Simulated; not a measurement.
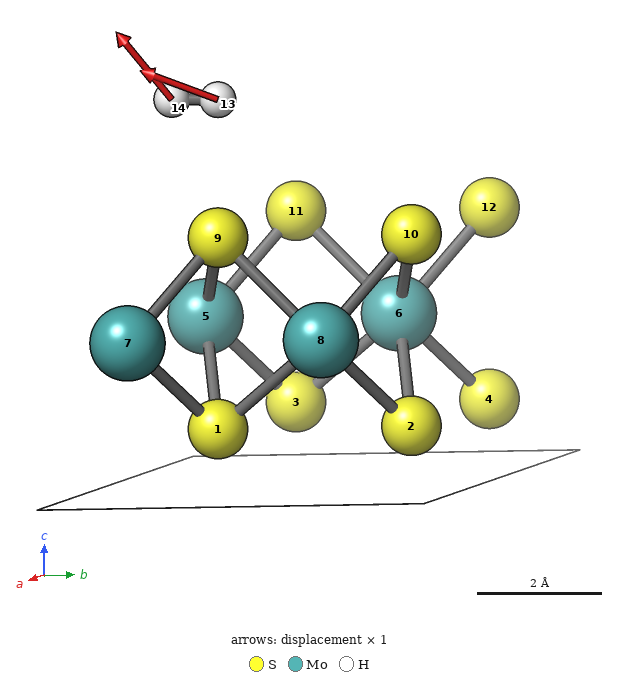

This is a constrained relaxation of a slab of composition Mo2HS4 (cut from the R3m phase). The starting structure is drawn; red arrows show the displacements, at their true length.

A ball-and-stick model of the cell of the calculation, outlined in the plane, without the vacuum, seen slightly off an axis.

Case: 1 H2 a cell, flat, over a top S site. The slab is the (0 0 1) face of MoS2 with H2 on it. 4 atoms are held fixed.

Theory: DFT PBE+D3(BJ), scalar-relativistic, plane waves, PAW. (plane-wave cutoff 420 eV; k-point mesh 3 × 3 × 1; occupations gaussian; smearing width 0.05 eV; no spin polarisation; dipole correction; atoms relaxed in a fixed cell; force threshold 0.04 eV/Å; at most 100 steps)

What happened in the run?

Over 18 accepted moves (21 points after the start) the energy falls by 0.444 eV per cell of the calculation. Largest force component: 1.4 eV/Å at the start, 0.006 eV/Å at the end. The line search rejected the trial steps at points 11, 13 of the run, counted from 0. 1 step only repeated the SCF at the same geometry. The forces were under the threshold at step 12 (counted from 0), but the run went on from there. The largest move is that of H14, 1.46 Å at 39° to the normal (+c side). S and Mo stay in place. The cell doesn't change. Cost: 2.5 min on 4 threads of Arm Neoverse V2, with other jobs on the host, peak memory 1.4 GiB.

Limits of the set-up: the periodic images lie only 6.3 Å apart, so the values are limited by the cell's size.
